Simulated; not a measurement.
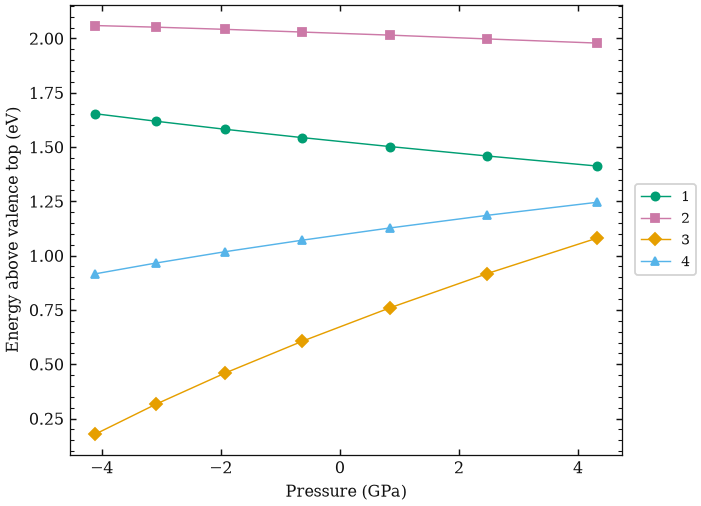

Lowest conduction level at each named k point, counted from the valence-band top at Γ. The curves are numbered.

System: zincblende GaAs, space group F-43m, 2 atoms in the primitive cell. The cell is scaled uniformly. Method: revPBE with D4 dispersion, built-in PAW, no spin polarisation, no spin-orbit coupling, 8×8×8 k mesh, 420 eV cutoff, Fermi-Dirac smearing of 0.05 eV.

> Which curve belongs to which k point: K, L, X and Γ?

1 is X; 2 is K; 3 is Γ; 4 is L. Γ rises by 0.90 eV, L rises by 0.33 eV, X falls by 0.24 eV and K falls by 0.08 eV.

> Which of these conduction levels is lowest, and does that change?

The lowest is the one at Γ, over the whole range, so among these points the gap stays direct.

Spin-orbit coupling is left out, which matters for As. The PAW data sets were made with another functional. LDA, GGA and most meta-GGA functionals understate gaps.

Run times: 7 timed runs behind this (revPBE+D4 single point; inputs of 2 atoms) took 1 to 1.4 s of wall time each (median 1 s), on 2 threads of Arm Neoverse V2. The hosts were shared with other jobs. The program was a development build.
